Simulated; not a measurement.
**Zn$_{9}$HS$_{9}$ (charge −1): geometry relaxation (part 3 of 3)**

The same run, continued: Zn$_{9}$HS$_{9}$ (defect cell, 19 atoms in the cell, total charge −1); DFT PBE, scalar-relativistic, plane waves, PAW, no spin polarisation; cutoff 420 eV, 2×2×2 k-mesh, Gaussian smearing of 0.02 eV. The structure derives from a Materials Project entry. It belongs to a series of runs on one base structure; here: H interstitial, charge -1, atoms relaxed.

Geometry of the input (Å; fractional positions):
```
0.0000  -6.6618  0.0000
5.7693  -3.3309  0.0000
0.0000  -2.2206  9.4493
Zn 0.6667  0.6667  0.9999
Zn 0.3334  0.3333  0.9999
Zn 0.0000  0.0000  0.9999
Zn 0.4444  0.6667  0.6668
Zn 0.1111  0.3333  0.6668
Zn 0.7777  0.0000  0.6668
Zn 0.2221  0.6667  0.3336
Zn 0.8888  0.3333  0.3336
Zn 0.5555  1.0000  0.3336
S  0.5834  0.6667  0.2499
S  0.2500  0.3333  0.2499
S  0.9167  0.0000  0.2499
S  0.1388  0.6667  0.5836
S  0.8055  0.3333  0.5836
S  0.4721  1.0000  0.5836
S  0.3612  0.6667  0.9163
S  0.0279  0.3333  0.9163
S  0.6946  0.0000  0.9163
H  0.3056  0.0036  0.1273
```

Trajectory as extended XYZ, continued:
```
19
Lattice="0.0000 -6.6618 0.0000 5.7693 -3.3309 0.0000 0.0000 -2.2206 9.4493" Properties=species:S:1:pos:R:3:forces:R:3 step=2 energy=-38011.13383
Zn    3.9082   -8.8513    9.4755    0.5875   0.3306   0.1577
Zn    1.8602   -5.5191    9.4769   -0.6038   0.3409   0.1689
Zn    0.0005   -2.2868    9.4684    0.0010  -0.6191   0.1183
Zn    3.8367   -6.6621    6.3150   -0.0286   0.0228   0.1921
Zn    1.9335   -3.3308    6.3137    0.0297   0.0245   0.1904
Zn    0.0004   -6.6692    6.3107    0.0007  -0.0532   0.1855
Zn    3.8655   -4.4557    3.1479    0.0092  -0.0106  -0.0940
Zn    1.9056   -7.7865    3.1466   -0.0088  -0.0113  -0.0963
Zn    5.7701   -7.7555    3.1496    0.0009   0.0070  -0.1220
S     3.8152   -6.6855    2.3855   -0.1863  -0.1173   0.1880
S     1.9569   -3.3551    2.3870    0.1964  -0.1218   0.1965
S     0.0008   -6.6311    2.3784    0.0010   0.1961   0.1752
S     3.8521   -4.4478    5.5184    0.0203  -0.0113  -0.0507
S     1.9184   -7.7780    5.5171   -0.0188  -0.0103  -0.0488
S     5.7696   -7.7679    5.5277   -0.0003   0.0114   0.0977
S     3.7902   -6.6325    8.6617   -0.1451   0.0741  -0.2391
S     1.9793   -3.3014    8.6596    0.1538   0.0802  -0.2444
S     0.0001   -6.7274    8.6527   -0.0003  -0.1996  -0.2534
H     0.0118   -2.2760    1.0137   -0.0087   0.0668  -0.5216
19
Lattice="0.0000 -6.6618 0.0000 5.7693 -3.3309 0.0000 0.0000 -2.2206 9.4493" Properties=species:S:1:pos:R:3:forces:R:3 step=3 energy=-38011.55529
Zn    4.0306   -8.7824    9.5026    0.5116   0.2881   0.0012
Zn    1.7359   -5.4490    9.5060   -0.5266   0.2973   0.0109
Zn    0.0007   -2.4224    9.4909    0.0001  -0.5481  -0.0208
Zn    3.8252   -6.6540    6.3322   -0.0222   0.0021   0.1355
Zn    1.9454   -3.3229    6.3303    0.0223   0.0036   0.1305
Zn    0.0004   -6.6868    6.3269    0.0014  -0.0118   0.1181
Zn    3.8732   -4.4619    3.1389    0.1080  -0.0649   0.1158
Zn    1.8987   -7.7923    3.1377   -0.1014  -0.0628   0.1154
Zn    5.7703   -7.7492    3.1617    0.0015   0.0844   0.1148
S     3.8013   -6.6998    2.4149    0.1192   0.0594   0.0303
S     1.9720   -3.3696    2.4184   -0.1202   0.0602   0.0292
S     0.0012   -6.6105    2.4050    0.0004  -0.1108   0.0436
S     3.8534   -4.4487    5.5096   -0.0072  -0.0007  -0.1164
S     1.9174   -7.7787    5.5090    0.0083   0.0014  -0.1171
S     5.7696   -7.7683    5.5581   -0.0001  -0.0081   0.0335
S     3.6957   -6.5790    8.6543    0.0957  -0.0606  -0.0610
S     2.0738   -3.2476    8.6510   -0.0863  -0.0562  -0.0637
S    -0.0001   -6.8374    8.6421    0.0002   0.0857  -0.0630
H     0.0102   -2.2590    0.8169   -0.0047   0.0417  -0.4365
19
Lattice="0.0000 -6.6618 0.0000 5.7693 -3.3309 0.0000 0.0000 -2.2206 9.4493" Properties=species:S:1:pos:R:3:forces:R:3 step=4 energy=-38011.75593
Zn    4.1301   -8.7279    9.5090    0.2121   0.1234  -0.0765
Zn    1.6340   -5.3926    9.5136   -0.2154   0.1236  -0.0734
Zn    0.0012   -2.5290    9.4950   -0.0015  -0.2436  -0.0799
Zn    3.8175   -6.6498    6.3557   -0.0188  -0.0076   0.0819
Zn    1.9534   -3.3184    6.3519    0.0182  -0.0071   0.0745
Zn    0.0007   -6.6988    6.3448    0.0014   0.0118   0.0549
Zn    3.8670   -4.4602    3.1478    0.0958  -0.0578   0.1307
Zn    1.9061   -7.7904    3.1465   -0.0878  -0.0542   0.1321
Zn    5.7707   -7.7609    3.1904    0.0008   0.0750   0.1677
S     3.8188   -6.6963    2.4257    0.1493   0.0760  -0.0538
S     1.9556   -3.3663    2.4297   -0.1570   0.0814  -0.0605
S     0.0018   -6.6247    2.4156    0.0005  -0.1282  -0.0247
S     3.8523   -4.4503    5.5069   -0.0265   0.0130  -0.0889
S     1.9193   -7.7796    5.5060    0.0267   0.0122  -0.0874
S     5.7696   -7.7697    5.5894    0.0010  -0.0304  -0.0243
S     3.6467   -6.5514    8.6600    0.0950  -0.0611  -0.0030
S     2.1234   -3.2198    8.6545   -0.0894  -0.0604   0.0042
S    -0.0002   -6.8963    8.6412    0.0025   0.1158   0.0346
H     0.0072   -2.2371    0.6227   -0.0067   0.0182  -0.1080
19
Lattice="0.0000 -6.6618 0.0000 5.7693 -3.3309 0.0000 0.0000 -2.2206 9.4493" Properties=species:S:1:pos:R:3:forces:R:3 step=5 energy=-38011.77307
Zn    4.1921   -8.6838    9.4682   -0.0546  -0.0201   0.1948
Zn    1.5670   -5.3475    9.4749    0.0559  -0.0207   0.1940
Zn   -0.0017   -2.5880    9.4503   -0.0018   0.0544   0.1983
Zn    3.8106   -6.6487    6.3817   -0.0010   0.0055  -0.1008
Zn    1.9639   -3.3183    6.3776   -0.0007   0.0039  -0.0961
Zn    0.0025   -6.7156    6.3652   -0.0004  -0.0030  -0.0809
Zn    3.8702   -4.4714    3.1629   -0.0489   0.0261  -0.1341
Zn    1.9103   -7.7999    3.1648    0.0388   0.0178  -0.1325
Zn    5.7729   -7.7807    3.2643    0.0018  -0.0041  -0.1414
S     3.8593   -6.6972    2.4072   -0.1164  -0.0398   0.0306
S     1.9177   -3.3646    2.4095    0.1145  -0.0455   0.0287
S     0.0051   -6.6524    2.4043   -0.0055   0.0981   0.0281
S     3.8467   -4.4518    5.4970    0.0151  -0.0086   0.1020
S     1.9284   -7.7817    5.4985   -0.0155  -0.0096   0.0982
S     5.7713   -7.7816    5.6285   -0.0003   0.0200  -0.0021
S     3.6347   -6.5411    8.6608   -0.0570   0.0398  -0.0385
S     2.1306   -3.2101    8.6583    0.0594   0.0322  -0.0373
S    -0.0003   -6.8924    8.6491   -0.0046  -0.0858  -0.0534
H    -0.0062   -2.1926    0.5831    0.0210  -0.0605  -0.0577
19
Lattice="0.0000 -6.6618 0.0000 5.7693 -3.3309 0.0000 0.0000 -2.2206 9.4493" Properties=species:S:1:pos:R:3:forces:R:3 step=6 energy=-38011.77775
Zn    4.1804   -8.6974    9.4863   -0.0706  -0.0305   0.0330
Zn    1.5754   -5.3619    9.4934    0.0878  -0.0505   0.0336
Zn    0.0017   -2.5763    9.4800    0.0028   0.0452   0.0401
Zn    3.8130   -6.6498    6.3801   -0.0049   0.0093  -0.0312
Zn    1.9612   -3.3203    6.3761    0.0065   0.0104  -0.0271
Zn    0.0022   -6.7105    6.3647   -0.0011  -0.0158  -0.0245
Zn    3.8672   -4.4612    3.1645   -0.0155   0.0098  -0.0500
Zn    1.9068   -7.7911    3.1671    0.0072   0.0046  -0.0509
Zn    5.7697   -7.7582    3.2541    0.0022   0.0143  -0.0567
S     3.8442   -6.6885    2.4146    0.0034   0.0070   0.0047
S     1.9266   -3.3566    2.4178    0.0162  -0.0057   0.0128
S     0.0027   -6.6312    2.4224   -0.0046  -0.0678  -0.0732
S     3.8488   -4.4508    5.5037   -0.0073  -0.0121   0.0413
S     1.9257   -7.7813    5.5058    0.0075  -0.0052   0.0422
S     5.7711   -7.7797    5.6225   -0.0024   0.0208  -0.0140
S     3.6438   -6.5451    8.6659   -0.1146   0.0436  -0.0068
S     2.1282   -3.2186    8.6625    0.1143   0.0829  -0.0271
S    -0.0030   -6.9036    8.6499    0.0150  -0.1390  -0.0488
H     0.0097   -2.2374    0.4748   -0.0420   0.0787   0.2027
19
Lattice="0.0000 -6.6618 0.0000 5.7693 -3.3309 0.0000 0.0000 -2.2206 9.4493" Properties=species:S:1:pos:R:3:forces:R:3 step=7 energy=-38011.79212
Zn    4.1777   -8.6939    9.4957    0.0056  -0.0059  -0.0002
Zn    1.5826   -5.3606    9.5030   -0.0020  -0.0019  -0.0052
Zn    0.0006   -2.5862    9.4838   -0.0012   0.0024  -0.0049
Zn    3.8142   -6.6495    6.3684    0.0031  -0.0027   0.0026
Zn    1.9597   -3.3187    6.3649   -0.0051  -0.0030   0.0018
Zn    0.0020   -6.7073    6.3557    0.0005   0.0087   0.0021
Zn    3.8730   -4.4667    3.1554   -0.0047  -0.0029   0.0188
Zn    1.9028   -7.7958    3.1559    0.0034  -0.0051   0.0194
Zn    5.7712   -7.7636    3.2278    0.0013   0.0090   0.0093
S     3.8377   -6.6954    2.4167    0.0132   0.0157  -0.0146
S     1.9372   -3.3642    2.4203   -0.0170   0.0153  -0.0169
S     0.0028   -6.6364    2.4105   -0.0006  -0.0133   0.0028
S     3.8490   -4.4510    5.5022    0.0040   0.0009  -0.0132
S     1.9251   -7.7805    5.5026   -0.0043  -0.0020  -0.0117
S     5.7709   -7.7764    5.6018   -0.0001   0.0013   0.0299
S     3.6363   -6.5428    8.6591    0.0248  -0.0196  -0.0113
S     2.1326   -3.2139    8.6559   -0.0243  -0.0132  -0.0091
S    -0.0009   -6.9005    8.6453    0.0022   0.0217   0.0059
H     0.0009   -2.2162    0.5814    0.0011  -0.0055  -0.0045
19
Lattice="0.0000 -6.6618 0.0000 5.7693 -3.3309 0.0000 0.0000 -2.2206 9.4493" Properties=species:S:1:pos:R:3:forces:R:3 step=8 energy=-38011.79212
Zn    4.1777   -8.6939    9.4957    0.0055  -0.0059  -0.0001
Zn    1.5826   -5.3606    9.5030   -0.0017  -0.0020  -0.0051
Zn    0.0006   -2.5862    9.4838   -0.0012   0.0024  -0.0047
Zn    3.8142   -6.6495    6.3684    0.0031  -0.0027   0.0024
Zn    1.9597   -3.3187    6.3649   -0.0051  -0.0030   0.0017
Zn    0.0020   -6.7073    6.3557    0.0005   0.0087   0.0019
Zn    3.8730   -4.4667    3.1554   -0.0047  -0.0029   0.0188
Zn    1.9028   -7.7958    3.1559    0.0033  -0.0051   0.0193
Zn    5.7712   -7.7636    3.2278    0.0013   0.0090   0.0092
S     3.8377   -6.6954    2.4167    0.0130   0.0156  -0.0145
S     1.9372   -3.3642    2.4203   -0.0168   0.0153  -0.0169
S     0.0028   -6.6364    2.4105   -0.0006  -0.0131   0.0029
S     3.8490   -4.4510    5.5022    0.0040   0.0008  -0.0132
S     1.9251   -7.7805    5.5026   -0.0043  -0.0020  -0.0118
S     5.7709   -7.7764    5.6018   -0.0001   0.0013   0.0298
S     3.6363   -6.5428    8.6591    0.0247  -0.0195  -0.0113
S     2.1326   -3.2139    8.6559   -0.0243  -0.0131  -0.0090
S    -0.0009   -6.9005    8.6453    0.0022   0.0217   0.0060
H     0.0009   -2.2162    0.5814    0.0011  -0.0054  -0.0054
19
Lattice="0.0000 -6.6618 0.0000 5.7693 -3.3309 0.0000 0.0000 -2.2206 9.4493" Properties=species:S:1:pos:R:3:forces:R:3 step=9 energy=-38011.79256
Zn    4.1810   -8.6979    9.4965   -0.0025  -0.0017  -0.0023
Zn    1.5875   -5.3657    9.4988    0.0028  -0.0007  -0.0056
Zn    0.0013   -2.5920    9.4872   -0.0002   0.0012   0.0004
Zn    3.8139   -6.6495    6.3650   -0.0024   0.0012   0.0030
Zn    1.9584   -3.3184    6.3635    0.0013  -0.0001   0.0032
Zn    0.0014   -6.7055    6.3570   -0.0001   0.0005   0.0000
Zn    3.8681   -4.4622    3.1573    0.0023   0.0015   0.0010
Zn    1.9037   -7.7928    3.1575   -0.0019   0.0029   0.0007
Zn    5.7703   -7.7588    3.2309   -0.0010  -0.0036   0.0011
S     3.8377   -6.6902    2.4159   -0.0005  -0.0015  -0.0012
S     1.9338   -3.3592    2.4171    0.0020  -0.0016  -0.0015
S     0.0012   -6.6344    2.4130    0.0006   0.0005   0.0001
S     3.8488   -4.4497    5.5017   -0.0001  -0.0002  -0.0007
S     1.9235   -7.7800    5.5018    0.0001  -0.0001  -0.0004
S     5.7705   -7.7757    5.6060    0.0004  -0.0006  -0.0088
S     3.6425   -6.5498    8.6548   -0.0127   0.0048   0.0023
S     2.1291   -3.2191    8.6532    0.0105   0.0038   0.0048
S     0.0007   -6.9005    8.6459    0.0017  -0.0054   0.0042
H     0.0017   -2.2182    0.5832   -0.0004  -0.0008  -0.0003
```

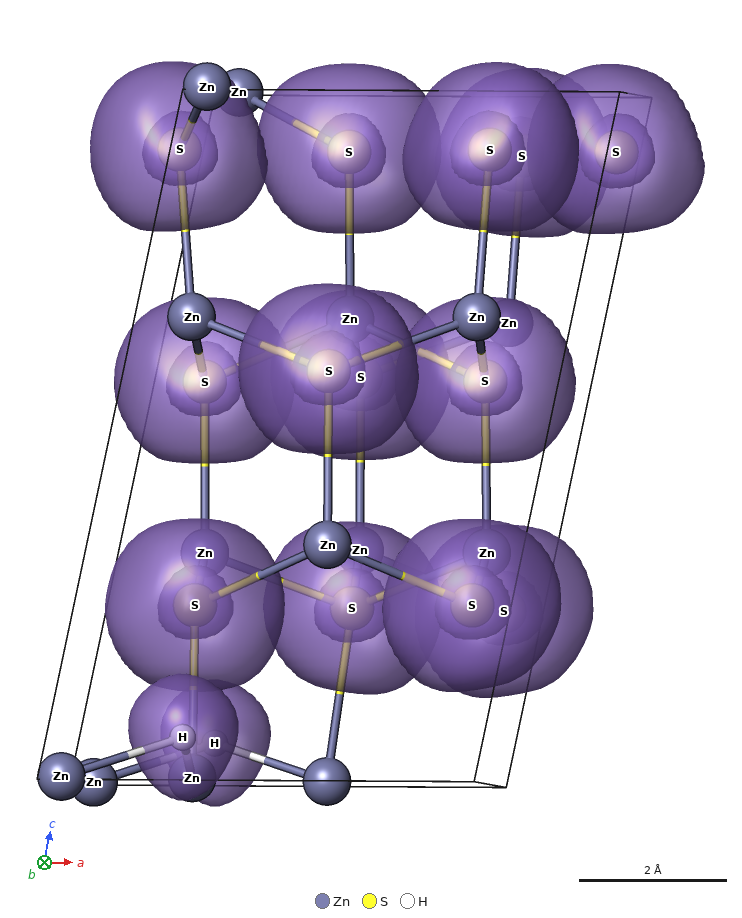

Figure 1. Isosurface of the ELF at 0.65 (purple), seen at an oblique angle. Only the valence region is drawn (cores and ρ < 0.01 e/Å³ removed). Sticks mark near contacts. The outline is the calculation cell. Profiles from the grid: Zn–H (1.91 Å): the ELF climbs to about 1 towards the hydrogen, as it does in any bond to H. Zn–S (2.30 Å): the ELF is about 0.55 at the midpoint. The plotted fields are those of the smooth pseudo-waves, so they aren't physical inside the PAW spheres.

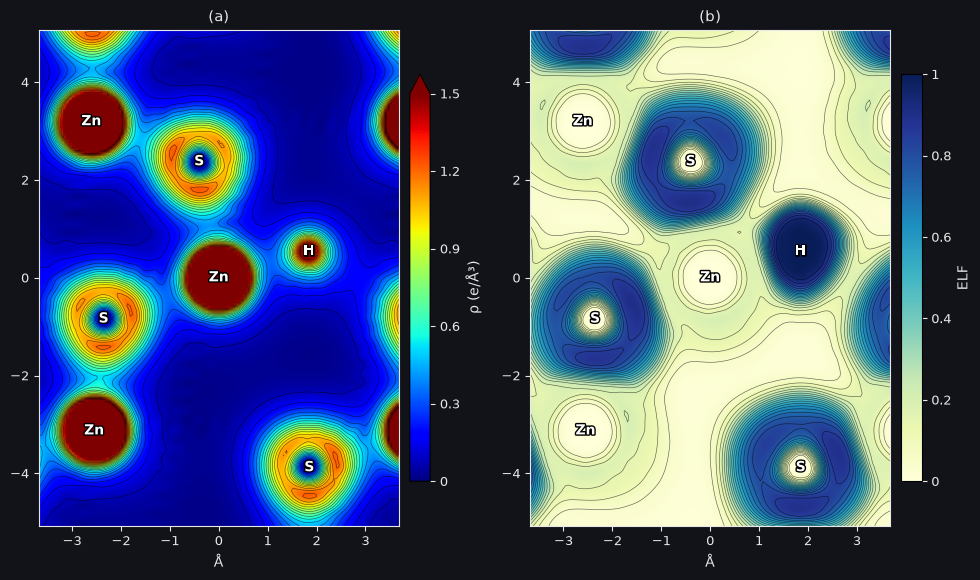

Figure 2. (a) valence electron density; (b) electron localisation function on the (010) plane of the calculation cell. The section cuts through Zn, S and H sites. Zn–H (1.93 Å): ρ is about 0.42 e/Å³ halfway, with its minimum of 0.33 e/Å³ about 1.1 Å from Zn; the ELF climbs to about 1 towards the hydrogen. Zn–S (2.30 Å): the density is about 0.54 e/Å³ at the midpoint; the ELF is about 0.55 at the midpoint. Zn–S (2.35 Å): ρ is about 0.5 e/Å³ halfway; the ELF is about 0.55 at the midpoint. Zn–S (2.41 Å): ρ is about 0.45 e/Å³ halfway; the ELF is about 0.55 at the midpoint. Zn–S (2.50 Å): ρ at the midpoint is about 0.38 e/Å³; the ELF is about 0.50 at the midpoint. Away from the nuclei the density in this plane falls to 0.01 e/Å³ at its lowest.

Summary:

```json
{"quantity": "outcome", "value": "converged"}
{"quantity": "electrons treated", "value": "164"}
{"quantity": "free energy", "value": "−38011.7926 eV"}
{"quantity": "Fermi energy", "value": "7.292 eV"}
{"quantity": "gap on the k-point mesh", "value": "1.53 eV"}
{"quantity": "final volume", "value": "363.17 Å³"}
{"quantity": "largest force (length of the vector) at the end", "value": "0.014 eV/Å"}
{"quantity": "wall time", "value": "56 s (CPU time 3.6 min)"}
{"quantity": "peak memory", "value": "1.2 GiB"}
```

Remarks:

The cell is charged and computed with a neutralising background, so its energy and pressure depend on the cell and aren't those of a real crystal.
